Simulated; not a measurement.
**A point defect in AlGaN2: densities and their changes**

Supercell: a = 7.46 Å, b = 7.46 Å, c = 10.72 Å, α = 108.95°, β = 108.95°, γ = 93.81°.

These are results of DFT PBE, scalar-relativistic, plane waves, PAW, not measurements.

Core electrons are frozen (PAW), so the maps are meaningful between the atoms, not at the nuclei.

### 1. The defect

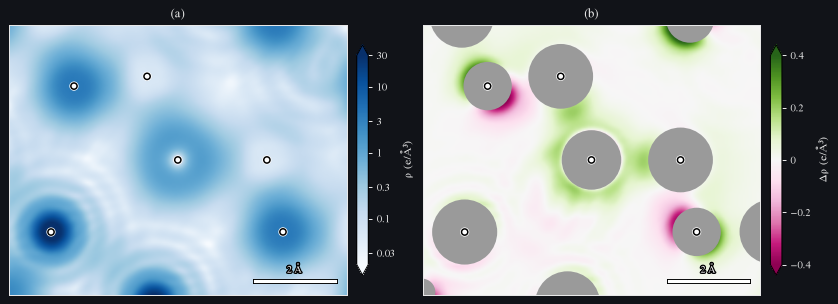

A point defect in AlGaN2, in a 48-site supercell (relaxed): (a) valence pseudo-density and (b) its difference from the perfect crystal, on a plane through the defect site (centre) and two of its neighbours; periodic copies of the defect may show near the edges. Circles mark nuclei; grey discs cover the cores in (b).

Host space group P3m1; k mesh 2×2×2, Gaussian smearing of 0.05 eV; spin-polarised. The host cell comes from a database of computed structures, not from a measurement. Periodic copies of the defect are only 7.5 Å apart, so its states may overlap. The defect started at one place with small seeded moments; other sites and spin states weren't tried.

Question: Which defect is it: S on a nitrogen site, interstitial H or an aluminium vacancy?

Answer: S on a nitrogen site: the site holds an atom whose density differs from that of its host twins. Counted by group (filled d shells left out), the cell holds 1 valence electron more than the perfect one, and a moment of 0.1 μB.

### 2. States near the Fermi level

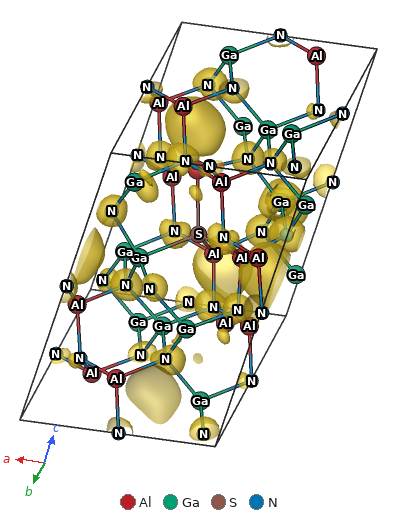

S on a nitrogen site in AlGaN2 (48-site supercell, relaxed). Density of the Kohn–Sham states between −0.25 and +0.25 eV from the Fermi level, scaled to one electron: yellow surface at 0.006 1/Å³, in the supercell (defect at the centre) seen at an oblique angle.

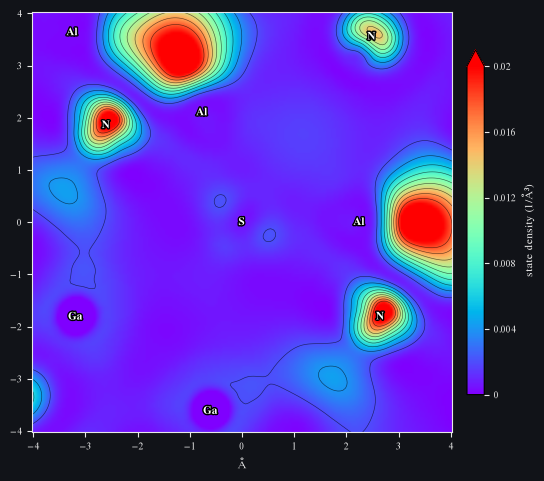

The same field as a map on a plane through the defect site (centre) and two of its neighbours; periodic copies of the defect may show near the edges.

Question: Is this a localised defect state, and where does it sit?

Answer: The summed density of these states is spread over much of the cell: under 10 % lies on the five atoms within 2.3 Å of the site, out of 48.
- Shares are sums over atomic cells sized by the Bader volumes.
- Projected on a minimal set of atomic orbitals, a measure other than the cells, its character is Al 3p (35 %), N 2s (25 %) and N 2p (15 %).
- The window holds 2.2 one-electron states a cell.
- The perfect supercell's gap on this k mesh is 2.9 eV (semilocal functionals narrow gaps, and a coarse mesh can miss the band edges).
- The defect cell has no gap at its Fermi level, and these states belong to a host band.

### 3. Changing the charge

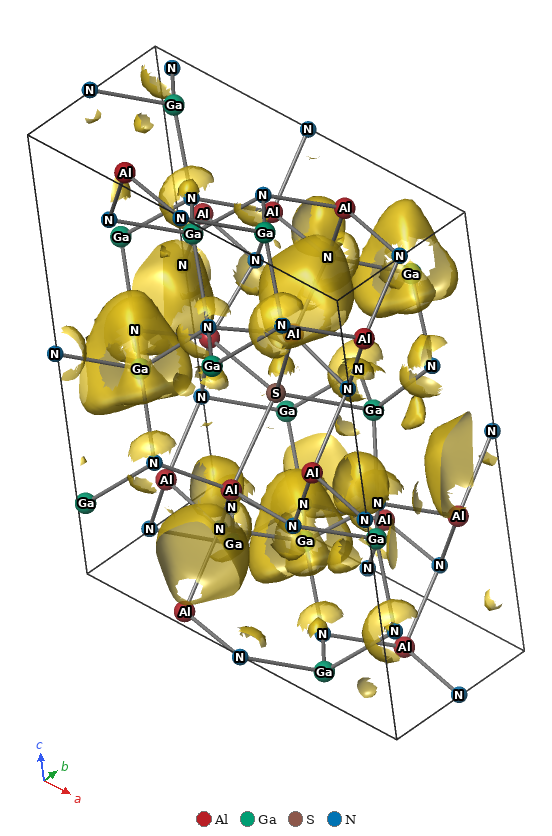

*S on a nitrogen site in AlGaN2 (48-site supercell, charge +1 at the neutral defect's positions). Change of density from the neutral defect, for each electron removed, positive where density is lost: yellow surfaces at +0.004, none at −0.004 1/Å³, in the supercell (defect at the centre) seen slightly off an axis (the regions close to the nuclei are left out). Cores are masked to 0.8 Å (Al), 0.8 Å (Ga), 0.7 Å (S) and 0.6 Å (N).*

Host space group P3m1; k mesh 2×2×2, Gaussian smearing of 0.05 eV; spin-polarised; the charge is compensated by a uniform background, with no correction for the cell's size. The host cell comes from a database of computed structures, not from a measurement. Periodic copies of the defect are only 7.5 Å apart, so its states may overlap. The defect started at one place with small seeded moments; other sites and spin states weren't tried.

Question: Does the defect hold the charge?

Answer: The map is the change of the whole density, so it holds the host's screening as well as the carrier: under 10 % of it stands above the even share that like atoms far from the site hold, and under 10 % lies on the five atoms within 2.3 Å of the site, out of 48.
Shares are sums over atomic cells sized by the Bader volumes.
The moment goes from 0.1 to 0.0 μB; a value that isn't whole means levels partly filled under the smearing.
The neutral cell has no gap at its Fermi level: its highest electrons sit in a partly filled band, so moments needn't be whole; PBE's narrow gaps, its spreading of carriers and the small cell can add to this.

Run times: 6.9 min (neutral defect), 21 s (perfect supercell), 4 min (state densities) and 5.8 min (charged defect), on 4 threads of Arm Neoverse N1, with other jobs on the host.
